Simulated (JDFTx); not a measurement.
# HfS$_{2}$: single-point calculation

- system: HfS$_{2}$ (3 atoms in the cell)
- method: Kohn-Sham DFT of a periodic cell, PBE, PseudoDojo-SR-PBE-0.5-standard, no spin polarisation (JDFTx 1.7.0 (patched build))

The structure derives from a Materials Project entry.

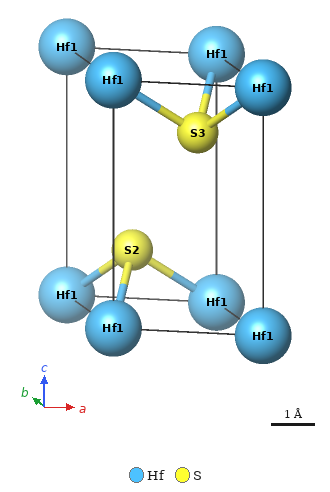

**Figure 1.** The structure as given in the input (ball-and-stick view of the cell of the calculation, seen slightly off an axis; atoms are numbered from 1 in the order of the input).

The input
```
lattice \
    6.8779684858    -3.4389842429     0.0000000000 \
    0.0000000000     5.9564954351     0.0000000000 \
    0.0000000000     0.0000000000    11.4433545989
coords-type Lattice
ion Hf     0.0000000000     0.0000000000     0.0000000000 1
ion S      0.3333333333     0.6666666667     0.2360479500 1
ion S      0.6666666667     0.3333333333     0.7639520500 1

ion-species pseudo/Hf.upf
ion-species pseudo/S.upf
elec-cutoff 29 232
elec-ex-corr gga-PBE
kpoint-folding 8 8 5
elec-smearing Fermi 0.0018374661
elec-n-bands 18
electronic-SCF nIterations 100 energyDiffThreshold 1e-09
electronic-minimize nIterations 30 energyDiffThreshold 1e-7
converge-empty-states yes
forces-output-coords Cartesian

dump-name run.$VAR
dump End Ecomponents EigStats BandEigs Kpoints Forces Stress
```

Run on 1 thread of Arm Neoverse V1, 24 GiB of memory available, shared host.

Command:
```bash
jdftx -c 1 -i HfS2.in -o HfS2.out
```

Output
```
*************** JDFTx 1.7.0 (patched build) ***************

Input parsed successfully to the following command list (including defaults):
[... the input with its defaults ...]

---------- Setting up symmetries ----------

Found 24 point-group symmetries of the bravais lattice
Found 12 space-group symmetries with basis
Applied RMS atom displacement 3.24231e-10 bohrs to make symmetries exact.

---------- Initializing the Grid ----------
R =
[      6.87797     -3.43898            0  ]
[            0       5.9565            0  ]
[            0            0      11.4434  ]
unit cell volume = 468.818
G =
[   0.913523   0.527423         -0  ]
[          0    1.05485          0  ]
[          0         -0   0.549068  ]
Minimum fftbox size, Smin = [  48  48  80  ]
Chosen fftbox size, S = [  48  48  80  ]

---------- Initializing tighter grid for wavefunction operations ----------
R =
[      6.87797     -3.43898            0  ]
[            0       5.9565            0  ]
[            0            0      11.4434  ]
unit cell volume = 468.818
G =
[   0.913523   0.527423         -0  ]
[          0    1.05485          0  ]
[          0         -0   0.549068  ]
Minimum fftbox size, Smin = [  36  36  56  ]
Chosen fftbox size, S = [  36  36  56  ]

---------- Exchange Correlation functional ----------
Initalized PBE GGA exchange.
Initalized PBE GGA correlation.

---------- Setting up pseudopotentials ----------
Width of ionic core gaussian charges (only for fluid interactions / plotting) set to 0

Reading pseudopotential file 'pseudo/Hf.upf':
  'Hf' pseudopotential, 'PBE' functional
  Generated using ONCVPSP code by D. R. Hamann
  12 valence electrons, 4 orbitals, 8 projectors, 1001 radial grid points, with lMax = 3
    5S    l: 0   occupation:  2.0   eigenvalue: -2.462799
    5P    l: 1   occupation:  6.0   eigenvalue: -1.307320
    5D    l: 2   occupation:  2.0   eigenvalue: -0.098817
    6S    l: 0   occupation:  2.0   eigenvalue: -0.187732
  Core radius for overlap checks: 2.38 bohrs.

Reading pseudopotential file 'pseudo/S.upf':
  'S' pseudopotential, 'PBE' functional
  Generated using ONCVPSP code by D. R. Hamann
  6 valence electrons, 2 orbitals, 6 projectors, 1001 radial grid points, with lMax = 2
    3S    l: 0   occupation:  2.0   eigenvalue: -0.634163
    3P    l: 1   occupation:  4.0   eigenvalue: -0.257567
  Core radius for overlap checks: 1.43 bohrs.

Initialized 2 species with 3 total atoms.

Folded 1 k-points by 8x8x5 to 320 k-points.

---------- Setting up k-points, bands, fillings ----------
Reduced to 40 k-points under symmetry.
Computing the number of bands and number of electrons
Calculating initial fillings.
nElectrons:  24.000000   nBands: 18   nStates: 40

----- Setting up reduced wavefunction bases (one per k-point) -----
average nbasis = 3497.572 , ideal nbasis = 3496.998

---------- Setting up ewald sum ----------
Optimum gaussian width for ewald sums = 2.580623 bohr.
Real space sum over 1521 unit cells with max indices [  6  6  4  ]
Reciprocal space sum over 2873 terms with max indices [  6  6  8  ]

---------- Allocating electronic variables ----------
Initializing wave functions:  linear combination of atomic orbitals
Hf pseudo-atom occupations:   s ( 2 2 )  p ( 6 )  d ( 2 )
S pseudo-atom occupations:   s ( 2 )  p ( 4 )
	FillingsUpdate:  mu: +0.246445955  nElectrons: 24.000000
LCAOMinimize: Iter:   0  F: -70.5382198515858363  |grad|_K:  6.716e-03  alpha:  1.000e+00
	FillingsUpdate:  mu: +0.250712715  nElectrons: 24.000000
LCAOMinimize: Iter:   1  F: -70.5882468049373983  |grad|_K:  5.445e-03  alpha:  8.189e-02  linmin: -4.189e-01  cgtest:  9.377e-01
LCAOMinimize: Encountered beta<0, resetting CG.
[... 14 lines of inner loops ...]
LCAOMinimize: Iter:   6  F: -70.6609262213998335  |grad|_K:  3.623e-06  alpha:  6.382e-01  linmin:  1.175e-05  cgtest:  1.927e-05
	FillingsUpdate:  mu: +0.277456514  nElectrons: 24.000000
LCAOMinimize: Iter:   7  F: -70.6609262532686131  |grad|_K:  3.225e-07  alpha:  3.364e-01  linmin:  4.311e-04  cgtest: -3.121e-03
LCAOMinimize: Converged (|Delta F|<1.000000e-06 for 2 iters).

-------- Electronic minimization -----------
Will mix electronic density at each iteration.
	FillingsUpdate:  mu: +0.277456514  nElectrons: 24.000000
	FillingsUpdate:  mu: +0.262918243  nElectrons: 24.000000
SCF: Cycle:  0   F: -70.689932171131005   dF: -2.901e-02   |Residual|: 1.279e-01   |deigs|: 2.086e-02
	FillingsUpdate:  mu: +0.262731971  nElectrons: 24.000000
SCF: Cycle:  1   F: -70.765175882611132   dF: -7.524e-02   |Residual|: 5.455e-02   |deigs|: 1.433e-02
	FillingsUpdate:  mu: +0.265716099  nElectrons: 24.000000
SCF: Cycle:  2   F: -70.774908437356387   dF: -9.733e-03   |Residual|: 1.904e-02   |deigs|: 4.223e-03
	FillingsUpdate:  mu: +0.267450631  nElectrons: 24.000000
SCF: Cycle:  3   F: -70.775762615395578   dF: -8.542e-04   |Residual|: 1.046e-02   |deigs|: 1.845e-03
	FillingsUpdate:  mu: +0.268970182  nElectrons: 24.000000
SCF: Cycle:  4   F: -70.775866094171917   dF: -1.035e-04   |Residual|: 2.282e-03   |deigs|: 1.781e-03
	FillingsUpdate:  mu: +0.269149233  nElectrons: 24.000000
SCF: Cycle:  5   F: -70.775880009213282   dF: -1.392e-05   |Residual|: 1.231e-03   |deigs|: 2.398e-04
	FillingsUpdate:  mu: +0.269268734  nElectrons: 24.000000
SCF: Cycle:  6   F: -70.775882216783899   dF: -2.208e-06   |Residual|: 3.193e-04   |deigs|: 1.811e-04
	FillingsUpdate:  mu: +0.269293904  nElectrons: 24.000000
SCF: Cycle:  7   F: -70.775882690347913   dF: -4.736e-07   |Residual|: 1.237e-04   |deigs|: 5.018e-05
	FillingsUpdate:  mu: +0.269283870  nElectrons: 24.000000
SCF: Cycle:  8   F: -70.775882880656781   dF: -1.903e-07   |Residual|: 4.679e-05   |deigs|: 4.433e-05
	FillingsUpdate:  mu: +0.269290673  nElectrons: 24.000000
SCF: Cycle:  9   F: -70.775882944834308   dF: -6.418e-08   |Residual|: 3.474e-05   |deigs|: 3.492e-05
	FillingsUpdate:  mu: +0.269285687  nElectrons: 24.000000
SCF: Cycle: 10   F: -70.775882977770635   dF: -3.294e-08   |Residual|: 1.333e-05   |deigs|: 6.206e-05
	FillingsUpdate:  mu: +0.269285640  nElectrons: 24.000000
SCF: Cycle: 11   F: -70.775882988513843   dF: -1.074e-08   |Residual|: 1.129e-05   |deigs|: 3.859e-05
	FillingsUpdate:  mu: +0.269284820  nElectrons: 24.000000
SCF: Cycle: 12   F: -70.775882994069931   dF: -5.556e-09   |Residual|: 4.886e-06   |deigs|: 7.800e-05
	FillingsUpdate:  mu: +0.269284734  nElectrons: 24.000000
SCF: Cycle: 13   F: -70.775882996099512   dF: -2.030e-09   |Residual|: 2.873e-06   |deigs|: 4.917e-05
	FillingsUpdate:  mu: +0.269284286  nElectrons: 24.000000
SCF: Cycle: 14   F: -70.775882997116994   dF: -1.017e-09   |Residual|: 1.299e-06   |deigs|: 8.451e-05
	FillingsUpdate:  mu: +0.269284477  nElectrons: 24.000000
SCF: Cycle: 15   F: -70.775882997497064   dF: -3.801e-10   |Residual|: 2.672e-06   |deigs|: 4.973e-05
	FillingsUpdate:  mu: +0.269284503  nElectrons: 24.000000
SCF: Cycle: 16   F: -70.775882997697792   dF: -2.007e-10   |Residual|: 4.103e-06   |deigs|: 5.293e-05
SCF: Converged (|Delta E|<1.000000e-09 for 2 iters).

Setting wave functions to eigenvectors of Hamiltonian
Converging empty states (this may take a while):
EmptyStates: None of the convergence criteria satisfied.
|deigs|: 4.796e-04

# Stress tensor in Cartesian coordinates [Eh/a0^3]:
[ -4.91334e-05            0            0  ]
[            0 -4.91334e-05            0  ]
[            0            0 -7.75511e-05  ]

# Ionic positions in lattice coordinates:
ion Hf   0.000000000000000   0.000000000000000   0.000000000000000 1
ion S   0.333333333333333   0.666666666666667   0.236047950000000 1
ion S   0.666666666666667   0.333333333333333   0.763952050000000 1

# Forces in Cartesian coordinates:
force Hf   0.000000000000000   0.000000000000000  -0.000000000000000 1
force S  -0.000000000000000   0.000000000000000   0.003835149188852 1
force S   0.000000000000000   0.000000000000000  -0.003835149188852 1

# Energy components:
   Eewald =      -46.5583702364966285
       EH =       18.5245766068223219
     Eloc =      -57.8887609513544987
      Enl =        5.7692811594085986
      Exc =      -20.5602100848475828
 Exc_core =        7.8182707333026054
       KE =       22.1193297891170850
-------------------------------------
     Etot =      -70.7758829840480956
       TS =        0.0000000136497031
-------------------------------------
        F =      -70.7758829976977921

IonicMinimize: Iter:   0  F: -70.775882997697792  |grad|_K:  1.808e-03
IonicMinimize: None of the convergence criteria satisfied after 0 iterations.

#--- Lowdin population analysis ---
# oxidation-state Hf +0.758
# oxidation-state S -0.310 -0.310

Dumping 'run.eigStats' ...
	eMin: -2.031400 at state 2 ( [ +0.000000 +0.000000 +0.400000 ] spin 0 )
	HOMO: +0.246769 at state 3 ( [ +0.000000 +0.125000 +0.000000 ] spin 0 )
	mu  : +0.269284
	LUMO: +0.291885 at state 20 ( [ +0.000000 +0.500000 +0.400000 ] spin 0 )
	eMax: +0.540961 at state 23 ( [ +0.125000 +0.125000 +0.400000 ] spin 0 )
	HOMO-LUMO gap: +0.045117
	Optical gap  : +0.071409 at state 9 ( [ +0.000000 +0.250000 +0.200000 ] spin 0 )
WARNING: the last solve of the electrons (or of bands or displaced states from it) ended unconverged.
Done!
```

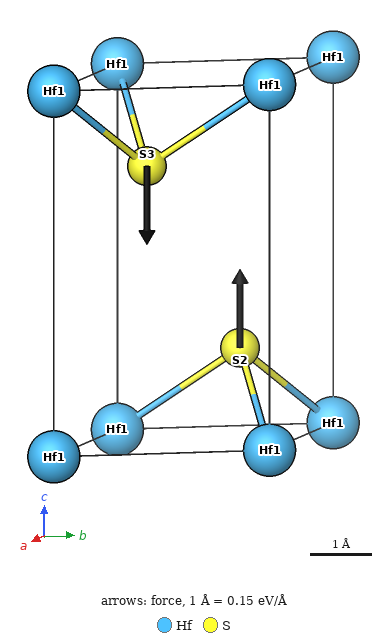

**Figure 2.** Forces on the atoms as black arrows (ball-and-stick view of the cell of the calculation, seen slightly off an axis; atoms are numbered from 1 in the order of the input). The largest act on S2, S3 (0.20 eV/Å). The geometry is not a stationary point of this energy.

Results in brief

```tsv
quantity	value
outcome	converged
space group (tolerance 0.01 Å)	P-3m1 (164)
electrons treated	24
free energy	−1925.9099 eV
gap on the k-point mesh	1.23 eV
pressure	1.72 GPa
largest force (length of the vector)	0.197 eV/Å
wall time	2.8 min
peak memory	0.24 GiB
```

Notes on the run: WARNING: the last solve of the electrons (or of bands or displaced states from it) ended unconverged. Spin–orbit coupling is left out, which matters for Hf.
